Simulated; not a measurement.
## Run report: Mg₈O₈F, geometry relaxation (part 3 of 4)

Continued. System: Mg₈O₈F (defect cell, 17 atoms in the cell). Method: DFT PBEsol, scalar-relativistic, plane waves, PAW, PAW set soft_1, spin-polarised; cutoff 420 eV, 2×2×2 k-mesh, Fermi–Dirac smearing of 0.02 eV, collinear spins. The structure derives from an entry of the Crystallography Open Database. It belongs to a series of runs on one base structure; here: start relaxed.

Geometry of the input (Å; fractional positions):
```
0.0000  4.1988  4.1988
4.1988  0.0000  4.1988
4.1988  4.1988  0.0000
Mg 0.0000  0.0000  0.0000
O  0.2500  0.2500  0.2500
Mg 0.0000  -0.0000  0.5000
O  0.2500  0.2500  0.7500
Mg 0.0000  0.5000  -0.0000
O  0.2500  0.7500  0.2500
Mg 0.0000  0.5000  0.5000
O  0.2500  0.7500  0.7500
Mg 0.5000  0.0000  -0.0000
O  0.7500  0.2500  0.2500
Mg 0.5000  0.0000  0.5000
O  0.7500  0.2500  0.7500
Mg 0.5000  0.5000  -0.0000
O  0.7500  0.7500  0.2500
Mg 0.5000  0.5000  0.5000
O  0.7500  0.7500  0.7500
F  0.8770  0.8777  0.8727
```

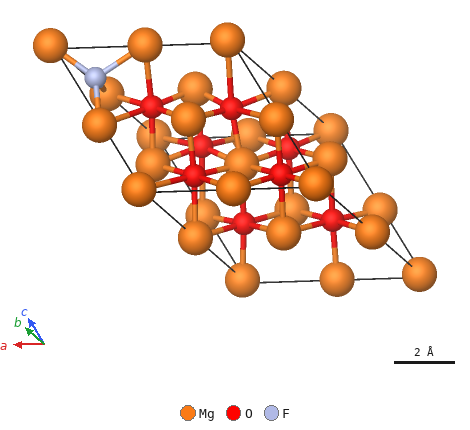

The geometry at step 6 of the log (ball-and-stick view of the cell of the calculation, seen at an oblique angle).

**Output, continued**
```
  k-point 1 ↑: bands = ["-63.3701", "-63.3543", "-63.3093", "-63.2627", "-63.2543", "-63.2124", "-62.7398", "-62.7356", "-30.4667", "-30.3628", "-30.3476", "-30.3217", "-30.3080", "-30.2876", "-30.2790", "-30.2604", "-30.2531", "-30.2382", "-30.2342", "-30.2146", "-30.2070", "-30.2022", "-30.1974", "-30.1875", "-30.1659", "-30.1457", "-29.7186", "-29.7166", "-29.7105", "-29.7097", "-29.7055", "-29.6809", "-14.6189", "-8.4858", "-8.0165", "-7.8739", "-7.2859", "-7.2666", "-7.0291", "-6.9220", "-6.8312", "2.6827", "3.2160", "3.6399", "4.0956", "4.4358", "4.6510", "4.9135", "5.4815", "5.5724", "5.9254", "5.9629", "6.1158", "6.5169", "6.6934", "6.7326", "6.7652", "7.0188", "7.2472", "7.3626", "7.4345", "7.8052", "8.0478", "8.0552", "8.1197", "8.2160", "8.3620", "11.8355", "15.3928", "16.2363", "17.5396", "17.7583", "17.8576", "18.2871", "19.4544", "19.6157", "19.6876", "19.8017", "20.0546", "20.3631", "20.7869", "21.0522", "21.1906", "21.3365", "21.8825"]
  k-point 2 ↑: bands = ["-63.3706", "-63.3538", "-63.3093", "-63.2630", "-63.2540", "-63.2124", "-62.7406", "-62.7348", "-30.4954", "-30.3494", "-30.3308", "-30.3190", "-30.3100", "-30.2862", "-30.2752", "-30.2542", "-30.2459", "-30.2448", "-30.2383", "-30.2359", "-30.2086", "-30.1917", "-30.1891", "-30.1869", "-30.1605", "-30.1550", "-29.7377", "-29.7222", "-29.7104", "-29.7088", "-29.7046", "-29.6599", "-14.6173", "-8.5552", "-8.2067", "-7.8970", "-7.3074", "-7.2389", "-7.0411", "-6.9988", "-6.2963", "2.3633", "2.7224", "3.2068", "4.3835", "4.4200", "4.4725", "4.7251", "5.3297", "5.5026", "5.6253", "6.0810", "6.4679", "6.7205", "6.7574", "6.9361", "7.1928", "7.2652", "7.5784", "7.6463", "7.6978", "7.9358", "8.0067", "8.1197", "8.2120", "8.2811", "9.0087", "10.0459", "15.7260", "15.7694", "17.8196", "17.8926", "18.2836", "18.3568", "19.0245", "19.1209", "19.4401", "19.8466", "19.8751", "20.1445", "20.4633", "20.8619", "20.9166", "21.2235", "22.0659"]
  k-point 7 ↓: bands = ["-63.3701", "-63.3543", "-63.3093", "-63.2627", "-63.2543", "-63.2124", "-62.7398", "-62.7356", "-30.4667", "-30.3628", "-30.3476", "-30.3217", "-30.3079", "-30.2879", "-30.2789", "-30.2603", "-30.2530", "-30.2382", "-30.2342", "-30.2146", "-30.2070", "-30.2022", "-30.1974", "-30.1875", "-30.1659", "-30.1457", "-29.7186", "-29.7166", "-29.7105", "-29.7097", "-29.7055", "-29.6809", "-14.6189", "-8.4858", "-8.0165", "-7.8739", "-7.2860", "-7.2665", "-7.0291", "-6.9221", "-6.8312", "2.6826", "3.2161", "3.6399", "4.0955", "4.4358", "4.6509", "4.9136", "5.4815", "5.5724", "5.9254", "5.9629", "6.1158", "6.5170", "6.6934", "6.7324", "6.7652", "7.0187", "7.2471", "7.3626", "7.4345", "7.8053", "8.0480", "8.0552", "8.1196", "8.2161", "8.3621", "11.8355", "15.3927", "16.2363", "17.5396", "17.7584", "17.8574", "18.2871", "19.4545", "19.6156", "19.6876", "19.8016", "20.0546", "20.3632", "20.7872", "21.0521", "21.1907", "21.3362", "21.8821"]
--- Relaxed structure (23 steps of the walk, 22 accepted, 0 SCFs on fresh bases) ---
  F+E_penalty+E_count = -20601.56161469 eV   max|allowed force component| = 1.381e-2 eV/Å
  atoms:
    - { symbol: Mg, position: [-0.00021194024511387612, -0.01170329473231311, 0.04852558654079168] }
    - { symbol: O, position: [0.23830421996702417, 0.23563613139185513, 0.26421847336259174] }
    - { symbol: Mg, position: [-0.00015444755145890224, -0.011667830501007469, 0.46332538489382324] }
    - { symbol: O, position: [0.23828987279094857, 0.23562295658218688, 0.7618727484677397] }
    - { symbol: Mg, position: [0.007855879762603712, 0.5056334788139479, -0.006732099384660073] }
    - { symbol: O, position: [0.2508754161266475, 0.7355437365036879, 0.25679328874315244] }
    - { symbol: Mg, position: [-0.02274871975676443, 0.47563134579692623, 0.5235869032497074] }
    - { symbol: O, position: [0.3084948583336682, 0.6782708498012695, 0.7566147223146168] }
    - { symbol: Mg, position: [0.5128961627955457, 0.008082736904965027, -0.010474487323358816] }
    - { symbol: O, position: [0.7412831095838265, 0.24520084281458965, 0.2567659807232412] }
    - { symbol: Mg, position: [0.48272651595106536, -0.02227775342239663, 0.5198053443116326] }
    - { symbol: O, position: [0.6613150100859608, 0.3254014626075941, 0.75664263176711] }
    - { symbol: Mg, position: [0.49250888477430377, 0.4942792500475536, 0.026575715743697492] }
    - { symbol: O, position: [0.749340554212643, 0.7463518166581606, 0.25287190697657846] }
    - { symbol: Mg, position: [0.4924916205424997, 0.4942543036494748, 0.4866647740024572] }
    - { symbol: O, position: [0.749339185087646, 0.746349143568393, 0.751460961923642] }
    - { symbol: F, position: [0.974382817538954, 0.9971399235151142, 0.7642034636872368] }
```

**Trajectory as extended XYZ (Å, eV, eV/Å), 23 frames, from step=1 to step=23**
```
17
Lattice="0.0000 4.1988 4.1988 4.1988 0.0000 4.1988 4.1988 4.1988 0.0000" Properties=species:S:1:pos:R:3:forces:R:3 step=1 energy=-20597.42423
Mg    0.0000    0.0000    0.0000    1.2091   1.2376   1.0780
O     2.0994    2.0994    2.0994   -0.0111  -0.0108  -0.0141
Mg    2.0994    2.0994    0.0000   -1.2322  -1.2037   1.0680
O     4.1988    4.1988    2.0994    0.0108   0.0111  -0.0142
Mg    2.0994    0.0000    2.0994   -0.9517   0.9471  -1.0853
O     4.1988    2.0994    4.1988    0.0133  -0.0135   0.0107
Mg    4.1988    2.0994    2.0994    0.1380  -0.1345  -0.0063
O     6.2982    4.1988    4.1988   -4.0707   4.0650   3.8016
Mg    0.0000    2.0994    2.0994    0.9611  -0.9656  -1.1276
O     2.0994    4.1988    4.1988   -0.0135   0.0134   0.0104
Mg    2.0994    4.1988    2.0994   -0.1360   0.1395  -0.0304
O     4.1988    6.2982    4.1988    4.0422  -4.0487   3.8181
Mg    2.0994    2.0994    4.1988   -0.0003  -0.0230   0.1294
O     4.1988    4.1988    6.2982    3.8773   3.9164  -4.0640
Mg    4.1988    4.1988    4.1988    0.0228   0.0001   0.1257
O     6.2982    6.2982    6.2982   -3.9138  -3.8755  -4.0555
F     7.3499    7.3467    7.3678    0.0549  -0.0547   0.3544
17
Lattice="0.0000 4.1988 4.1988 4.1988 0.0000 4.1988 4.1988 4.1988 0.0000" Properties=species:S:1:pos:R:3:forces:R:3 step=2 energy=-20600.02364
Mg    0.0063    0.0069    0.0040    0.8847   0.9084   0.7859
O     2.0934    2.0932    2.0942    0.0590   0.0645   0.0255
Mg    2.0925    2.0932    0.0038   -0.9034  -0.8798   0.7784
O     4.2050    4.2048    2.0942   -0.0645  -0.0592   0.0247
Mg    2.0997   -0.0004    2.0965   -0.6721   0.6695  -0.7536
O     4.2036    2.0946    4.2040   -0.0344   0.0336  -0.0519
Mg    4.1798    2.1185    2.1204    0.4625  -0.4612  -0.3946
O     6.2160    4.2809    4.2758   -1.6713   1.6668   1.4591
Mg    0.0003    2.0990    2.0952    0.6842  -0.6869  -0.7917
O     2.0944    4.2038    4.2043    0.0336  -0.0345  -0.0573
Mg    2.1182    4.1801    2.1197   -0.4636   0.4649  -0.4109
O     4.2805    6.2164    4.2760    1.6738  -1.6786   1.5023
Mg    2.1222    2.1219    4.1786   -0.3893  -0.4034   0.4474
O     4.2783    4.2790    6.2160    1.4103   1.4464  -1.5854
Mg    4.1763    4.1759    4.1785    0.4030   0.3890   0.4458
O     6.2180    6.2187    6.2161   -1.4430  -1.4073  -1.5775
F     7.3509    7.3458    7.3762    0.0310  -0.0324   0.1544
17
Lattice="0.0000 4.1988 4.1988 4.1988 0.0000 4.1988 4.1988 4.1988 0.0000" Properties=species:S:1:pos:R:3:forces:R:3 step=3 energy=-20600.68242
Mg    0.0233    0.0245    0.0187    0.5158   0.5348   0.4407
O     2.0999    2.1002    2.0982   -0.0662  -0.0529  -0.1245
Mg    2.0751    2.0763    0.0183   -0.5312  -0.5124   0.4362
O     4.1980    4.1982    2.0982    0.0525   0.0656  -0.1255
Mg    2.0913    0.0080    2.0867   -0.3596   0.3587  -0.4161
O     4.1990    2.0992    4.1982    0.1011  -0.1026   0.0515
Mg    4.1942    2.1042    2.1097    0.1192  -0.1195  -0.1010
O     6.1519    4.3447    4.3267   -0.0806   0.0780  -0.0798
Mg    0.0099    2.0893    2.0835    0.3696  -0.3707  -0.4457
O     2.0990    4.1991    4.1981   -0.1060   0.1043   0.0415
Mg    2.1025    4.1958    2.1070   -0.1260   0.1256  -0.1127
O     4.3453    6.1513    4.3303    0.0789  -0.0818  -0.0459
Mg    2.1169    2.1158    4.1876   -0.0690  -0.0744   0.0953
O     4.3250    4.3280    6.1579   -0.0739  -0.0413  -0.0702
Mg    4.1822    4.1811    4.1872    0.0737   0.0682   0.0949
O     6.1692    6.1721    6.1584    0.0418   0.0741  -0.0670
F     7.3527    7.3443    7.3886    0.0602  -0.0538   0.4288
17
Lattice="0.0000 4.1988 4.1988 4.1988 0.0000 4.1988 4.1988 4.1988 0.0000" Properties=species:S:1:pos:R:3:forces:R:3 step=4 energy=-20600.74473
Mg    0.0392    0.0406    0.0339    0.1953   0.2241   0.0990
O     2.0973    2.0983    2.0929   -0.0083   0.0068  -0.0695
Mg    2.0593    2.0606    0.0333   -0.2222  -0.1936   0.0948
O     4.1999    4.2008    2.0928   -0.0073   0.0077  -0.0704
Mg    2.0854    0.0138    2.0810   -0.0698   0.0675  -0.1521
O     4.2022    2.0959    4.1994    0.0435  -0.0450  -0.0114
Mg    4.2007    2.0976    2.1031    0.0840  -0.0822  -0.0354
O     6.1435    4.3530    4.3240   -0.0113   0.0079  -0.1923
Mg    0.0176    2.0817    2.0759    0.0684  -0.0709  -0.1813
O     2.0954    4.2027    4.1990   -0.0492   0.0476  -0.0224
Mg    2.0945    4.2038    2.0988   -0.0910   0.0926  -0.0571
O     4.3543    6.1421    4.3305   -0.0043   0.0005  -0.1605
Mg    2.1165    2.1153    4.1885    0.0048  -0.0089   0.0564
O     4.3206    4.3258    6.1523   -0.1603  -0.1174  -0.0177
Mg    4.1825    4.1813    4.1880    0.0079  -0.0059   0.0536
O     6.1714    6.1766    6.1532    0.1168   0.1594  -0.0148
F     7.3551    7.3422    7.4069    0.1032  -0.0898   0.6814
17
Lattice="0.0000 4.1988 4.1988 4.1988 0.0000 4.1988 4.1988 4.1988 0.0000" Properties=species:S:1:pos:R:3:forces:R:3 step=5 energy=-20600.85862
Mg    0.0710    0.0736    0.0668   -0.2687  -0.1622  -0.3300
O     2.0940    2.1005    2.0900    0.1222   0.1455  -0.1685
Mg    2.0272    2.0297    0.0653    0.1665   0.2735  -0.3350
O     4.1975    4.2040    2.0900   -0.1458  -0.1236  -0.1735
Mg    2.0876    0.0118    2.0859    0.3507  -0.3509   0.3553
O     4.2088    2.0892    4.1970   -0.0133   0.0080  -0.1231
Mg    4.2241    2.0744    2.0886   -0.0989   0.0956  -0.0042
O     6.1165    4.3788    4.2824   -0.1566   0.1554  -0.1087
Mg    0.0294    2.0699    2.0671   -0.4226   0.4227   0.3237
O     2.0869    4.2112    4.1911   -0.0029  -0.0033  -0.1198
Mg    2.0588    4.2396    2.0697    0.0777  -0.0817  -0.0628
O     4.3808    6.1142    4.3100    0.1880  -0.1878  -0.0423
Mg    2.1298    2.1265    4.1859    0.0681   0.0397  -0.1288
O     4.2767    4.2991    6.1380   -0.0572   0.0296   0.1461
Mg    4.1705    4.1672    4.1844   -0.0410  -0.0694  -0.1261
O     6.1984    6.2204    6.1402   -0.0287   0.0588   0.1486
F     7.3775    7.3220    7.5010    0.2621  -0.2497   0.7496
17
Lattice="0.0000 4.1988 4.1988 4.1988 0.0000 4.1988 4.1988 4.1988 0.0000" Properties=species:S:1:pos:R:3:forces:R:3 step=6 energy=-20600.89194
Mg    0.1093    0.1180    0.1054   -0.7203  -0.6754  -0.7450
O     2.0937    2.1125    2.0689    0.1939   0.2186  -0.0780
Mg    1.9844    1.9930    0.1025    0.6840   0.7278  -0.7429
O     4.1853    4.2041    2.0688   -0.2199  -0.1956  -0.0777
Mg    2.1055   -0.0058    2.1132    0.4440  -0.4323   0.6286
O     4.2149    2.0828    4.1854   -0.1775   0.1757  -0.1699
Mg    4.2492    2.0491    2.0658   -0.3867   0.3721  -0.1271
O     6.0679    4.4257    4.2204   -0.0416   0.0529   0.1907
Mg    0.0309    2.0686    2.0700   -0.6810   0.6917   0.8990
O     2.0741    4.2235    4.1728    0.1656  -0.1678  -0.1834
Mg    2.0120    4.2862    2.0212    0.3617  -0.3773  -0.0135
O     4.4384    6.0548    4.2874    0.4696  -0.4599   0.0232
Mg    2.1540    2.1456    4.1742    0.0054   0.1797  -0.3269
O     4.2160    4.2684    6.1309    0.1326  -0.0575   0.4367
Mg    4.1502    4.1416    4.1716   -0.1805  -0.0062  -0.3117
O     6.2294    6.2813    6.1351    0.0581  -0.1355   0.4304
F     7.4203    7.2828    7.6597   -0.1082   0.0899   0.1671
17
Lattice="0.0000 4.1988 4.1988 4.1988 0.0000 4.1988 4.1988 4.1988 0.0000" Properties=species:S:1:pos:R:3:forces:R:3 step=7 energy=-20601.00889
Mg    0.0992    0.1105    0.0866   -0.4219  -0.3395  -0.5791
O     2.0991    2.1184    2.0594    0.1111   0.0804  -0.0127
Mg    1.9919    2.0029    0.0838    0.3375   0.4206  -0.5764
O     4.1794    4.1986    2.0593   -0.0804  -0.1117  -0.0107
Mg    2.1100   -0.0100    2.1284    0.3109  -0.3086   0.3297
O     4.2079    2.0898    4.1794   -0.1042   0.1055  -0.0563
Mg    4.2363    2.0617    2.0612   -0.1826   0.1798  -0.0577
O     6.0681    4.4263    4.2437    0.0373  -0.0304  -0.1188
Mg    0.0219    2.0778    2.0889   -0.4748   0.4775   0.4815
O     2.0784    4.2192    4.1688    0.1187  -0.1177  -0.0509
Mg    2.0306    4.2671    2.0304    0.1774  -0.1811   0.0157
O     4.4426    6.0514    4.2887    0.3137  -0.3074  -0.0935
Mg    2.1521    2.1483    4.1708    0.0948   0.1754  -0.1136
O     4.2318    4.2731    6.1475    0.0340  -0.0148   0.2300
Mg    4.1479    4.1439    4.1689   -0.1745  -0.0940  -0.1094
O     6.2248    6.2654    6.1511    0.0109  -0.0384   0.2228
F     7.4136    7.2880    7.6365   -0.1085   0.1050   0.5005
17
Lattice="0.0000 4.1988 4.1988 4.1988 0.0000 4.1988 4.1988 4.1988 0.0000" Properties=species:S:1:pos:R:3:forces:R:3 step=8 energy=-20601.14972
Mg    0.0999    0.1289    0.0624   -0.0768  -0.0407  -0.3463
O     2.1069    2.1304    2.0323    0.0455  -0.0471   0.0461
Mg    1.9738    2.0021    0.0593    0.0240   0.0642  -0.3379
O     4.1671    4.1905    2.0328    0.0486  -0.0439   0.0493
Mg    2.1293   -0.0288    2.1715   -0.0052   0.0003  -0.0627
O     4.1919    2.1058    4.1649    0.0163  -0.0109   0.0526
Mg    4.2257    2.0717    2.0305   -0.0116   0.0184  -0.0843
O     6.0437    4.4518    4.2372    0.1645  -0.1645  -0.1804
Mg   -0.0038    2.1036    2.1351   -0.0806   0.0788   0.0990
O     2.0841    4.2133    4.1546    0.0351  -0.0297   0.0807
Mg    2.0437    4.2532    2.0200    0.0202  -0.0134   0.0148
O     4.4970    5.9980    4.2615    0.0375  -0.0337  -0.1844
Mg    2.1714    2.1704    4.1623    0.0545   0.1063   0.0524
O     4.2272    4.2633    6.1818    0.0667   0.0422   0.0050
Mg    4.1263    4.1250    4.1613   -0.1026  -0.0498   0.0487
O     6.2344    6.2695    6.1847   -0.0482  -0.0672   0.0001
F     7.4169    7.2835    7.7013   -0.1875   0.1902   0.7496
17
Lattice="0.0000 4.1988 4.1988 4.1988 0.0000 4.1988 4.1988 4.1988 0.0000" Properties=species:S:1:pos:R:3:forces:R:3 step=9 energy=-20601.39423
Mg    0.1345    0.1805   -0.0287   -0.0820  -0.2077   0.5449
O     2.1167    2.1100    1.9871    0.0220   0.1158   0.0535
Mg    1.9148    1.9616   -0.0284    0.2116   0.0804   0.5496
O     4.1881    4.1814    1.9884   -0.1134  -0.0166   0.0496
Mg    2.1204   -0.0214    2.1924   -0.3740   0.3755  -0.1188
O     4.1757    2.1225    4.1659   -0.0114   0.0089  -0.0692
Mg    4.2273    2.0711    1.9597   -0.3473   0.3465  -0.1661
O     6.0194    4.4807    4.2056    0.2380  -0.2516  -0.3600
Mg   -0.0381    2.1374    2.2133    0.4971  -0.4960  -0.2787
O     2.1045    4.1940    4.1636   -0.0525   0.0538  -0.0996
Mg    2.0722    4.2267    1.9880    0.2935  -0.2973  -0.1680
O     4.5338    5.9679    4.1896   -0.3095   0.2752  -0.2145
Mg    2.1974    2.1975    4.1930   -0.3218  -0.3529  -0.3337
O     4.2368    4.2467    6.2375   -0.1193  -0.1198   0.0640
Mg    4.1029    4.1038    4.1936    0.3528   0.3203  -0.3368
O     6.2500    6.2603    6.2370    0.1140   0.1090   0.0524
F     7.3791    7.3115    7.8957    0.0021   0.0565   0.8313
17
Lattice="0.0000 4.1988 4.1988 4.1988 0.0000 4.1988 4.1988 4.1988 0.0000" Properties=species:S:1:pos:R:3:forces:R:3 step=10 energy=-20601.47355
Mg    0.1554    0.2037   -0.0267   -0.2095  -0.3267   0.1265
O     2.1246    2.1210    1.9733   -0.0885  -0.0762   0.0934
Mg    1.8898    1.9393   -0.0248    0.3574   0.2251   0.1128
O     4.1777    4.1747    1.9743    0.0756   0.0846   0.0830
Mg    2.0991   -0.0003    2.2065   -0.0290   0.0262  -0.3602
O     4.1666    2.1320    4.1550    0.0514  -0.0588  -0.0297
Mg    4.2104    2.0880    1.9070   -0.0080   0.0124  -0.0018
O     6.0092    4.4916    4.1465    0.1227  -0.1389   0.2604
Mg   -0.0310    2.1305    2.2488    0.1293  -0.1389  -0.6543
O     2.1137    4.1856    4.1517   -0.1362   0.1265   0.0173
Mg    2.0945    4.2046    1.9467   -0.0404   0.0405  -0.0683
O     4.5543    5.9477    4.1244   -0.4539   0.4262   0.5211
Mg    2.2017    2.2009    4.1732   -0.1859  -0.2886  -0.0816
O     4.2213    4.2180    6.2742   -0.0382   0.1207  -0.1802
Mg    4.1001    4.1005    4.1743    0.2853   0.1714  -0.0867
O     6.2779    6.2751    6.2712   -0.1113   0.0447  -0.1536
F     7.3700    7.3194    8.0779    0.2791  -0.2499   0.4032
17
Lattice="0.0000 4.1988 4.1988 4.1988 0.0000 4.1988 4.1988 4.1988 0.0000" Properties=species:S:1:pos:R:3:forces:R:3 step=11 energy=-20601.44124 accepted=F
Mg    0.1285    0.1554   -0.0426    1.3058   1.3907   0.0020
O     2.1029    2.1096    1.9911    0.0106   0.0350   0.0916
Mg    1.9440    1.9708   -0.0403   -1.3841  -1.2994  -0.0018
O     4.1892    4.1959    1.9889   -0.0366  -0.0122   0.1073
Mg    2.0986    0.0010    2.1293   -0.0566   0.0572   0.1161
O     4.1815    2.1165    4.1432   -0.0324   0.0340  -0.0208
Mg    4.2050    2.0941    1.9409   -0.0195   0.0133  -0.0860
O     6.0264    4.4697    4.1439   -0.3604   0.3711  -0.0323
Mg   -0.0076    2.1070    2.1531    0.0588  -0.0576   0.0934
O     2.1048    4.1933    4.1431    0.0254  -0.0265  -0.0418
Mg    2.0833    4.2157    1.9555    0.0290  -0.0341  -0.0750
O     4.5126    5.9829    4.1507    0.3360  -0.3177  -0.0897
Mg    2.1780    2.1703    4.1410    0.0644   0.0902  -0.0300
O     4.1963    4.2084    6.2681   -0.0450  -0.1148   0.1180
Mg    4.1277    4.1197    4.1398   -0.0964  -0.0706  -0.0239
O     6.2891    6.3013    6.2697    0.1081   0.0388   0.1000
F     7.3751    7.3207    8.2778    0.0933  -0.0979  -0.2273
```

A run of the PBEsol relaxation behind this (17 atoms in its input) took 90 s on 2 threads of Intel Xeon 6975P-C (Granite Rapids), with a peak memory of 0.92 GiB. Command: `dft run input.yaml --threads 2 --pin off --max-ram 5120MiB --backend cpu --events-out ev --progress --plain --runs-dir out`. The host was shared with other jobs. The program was a development build.
